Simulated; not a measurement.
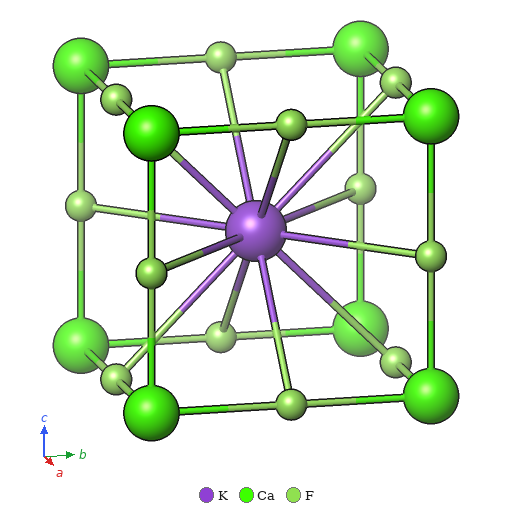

System: KCaF₃, space group Pm-3m (No. 221). The picture shows the cell.

Starting cell:
```yaml
crystal:
  lattice:
    - [4.48173, 0.00000, 0.00000]
    - [0.00000, 4.48173, 0.00000]
    - [0.00000, 0.00000, 4.48173]
  atoms:
    - { symbol: K, position: [0.50000, 0.50000, 0.50000] }
    - { symbol: Ca, position: [0.00000, 0.00000, 0.00000] }
    - { symbol: F, position: [0.00000, 0.50000, 0.00000] }
    - { symbol: F, position: [0.00000, 0.00000, 0.50000] }
    - { symbol: F, position: [0.50000, 0.00000, 0.00000] }
```

Method: all atoms of one element of a crystal moved along a line, all else fixed, by plane-wave density functional theory with PAW datasets, free energies less that of the undisturbed cell, pressure positive in compression; scalar-relativistic. Level: PBEsol, no spin polarisation.

```json
{"setting": "wave cutoff", "value": "420 eV"}
{"setting": "k mesh", "value": "6×6×6"}
{"setting": "occupations", "value": "Gaussian"}
{"setting": "smearing width", "value": "0.05 eV"}
{"setting": "k shift", "value": "(0, 0, 0) (mesh steps)"}
{"setting": "start", "value": "as given"}
{"setting": "moved element", "value": "F"}
{"setting": "direction", "value": "(0.5774, 0.5774, 0.5774) (Cartesian unit vector)"}
```

The points at displacement −0.375, −0.125, 0.25 and 0.5 follow from computed ones by symmetry.

What does the calculation give for the energy change, force along the direction (sum over moved atoms), pressure and gap on the k mesh against displacement? The displacement takes the values −0.5000, −0.3750, −0.2500, −0.1250, 0.0000, 0.0625, 0.1250, 0.1875, 0.2500, 0.3125, 0.3750, 0.4375, 0.5000 Å.

The energy rises on both sides of the starting structure, which is therefore the lowest of these points. The energy change is 0.7443 eV/cell at displacement −0.5000 Å and 0.7443 eV/cell at 0.5000 Å; the lowest computed point is at displacement 0.0000 Å (0.0000 eV/cell). The force along the direction (sum over moved atoms) falls from 3.00 eV/Å at displacement −0.5000 Å to −3.00 eV/Å at 0.5000 Å, and changes sign near 0.00 Å. The pressure goes from 3.078 GPa at displacement −0.5000 Å to 3.078 GPa at 0.5000 Å, not monotonically, with a low of −2.358 GPa at 0.0000 Å, and changes sign near −0.32 Å and 0.32 Å.

| displacement (Å) | energy change (eV/cell) | force along the direction (sum over moved atoms) (eV/Å) | pressure (GPa) | gap on the k mesh (eV) |
| --- | --- | --- | --- | --- |
| −0.5000 | 0.7443 | 3.00 | 3.078 | 6.051 |
| −0.3750 | 0.4157 | 2.25 | 0.777 | 6.050 |
| −0.2500 | 0.1829 | 1.48 | −0.942 | 6.045 |
| −0.1250 | 0.0453 | 0.73 | −2.001 | 6.039 |
| 0.0000 | 0.0000 | 0.00 | −2.358 | 6.037 |
| 0.0625 | 0.0113 | −0.36 | −2.268 | 6.038 |
| 0.1250 | 0.0453 | −0.73 | −2.001 | 6.039 |
| 0.1875 | 0.1024 | −1.10 | −1.557 | 6.042 |
| 0.2500 | 0.1829 | −1.48 | −0.942 | 6.045 |
| 0.3125 | 0.2872 | −1.86 | −0.161 | 6.048 |
| 0.3750 | 0.4157 | −2.25 | 0.777 | 6.050 |
| 0.4375 | 0.5682 | −2.63 | 1.861 | 6.051 |
| 0.5000 | 0.7443 | −3.00 | 3.078 | 6.051 |

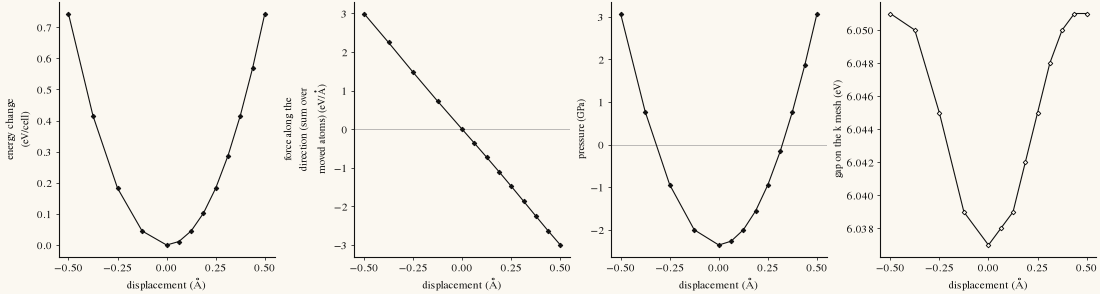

Limits of the calculation: reference crystal is not relaxed.

Run times: 8 of the runs behind this (PBEsol single point; inputs of 5 atoms) took 2.5 to 6.2 s of wall time each (median 6.1 s), on one thread (processor not recorded). The program was a development build.
